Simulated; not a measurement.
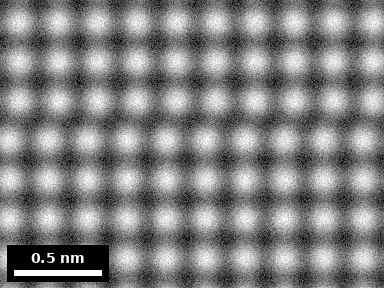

Integrated-DPC-like image of Al (Im-3m, No. 229) along [001]. Simulated as the projected potential of neutral atoms (B = 0.5 Å²) blurred by a 1.22 Å probe, the thin-sample limit of integrated differential phase contrast. The display is stretched by a gamma of 0.65; percentages refer to the linear signal. Shot noise was added.

One planar defect was built into the perfect crystal by geometry alone, without relaxation. Host structure: coordinates from a relaxation with DFT r2SCAN, scalar-relativistic, plane waves, PAW.

**Where does the periodic pattern break, and how?**

A planar fault (a stacking fault) runs horizontally about 7 Å below the top edge. The part above it is shifted along the boundary by 1/4 of the 2.26 Å repeat of the rows (0.6 Å to the right, the same as 1.7 Å to the left); both parts keep the same orientation.

Time and hardware: the r2SCAN cell relaxation behind this took 25 s (wall time) on one thread (processor not recorded). The program was a development build.
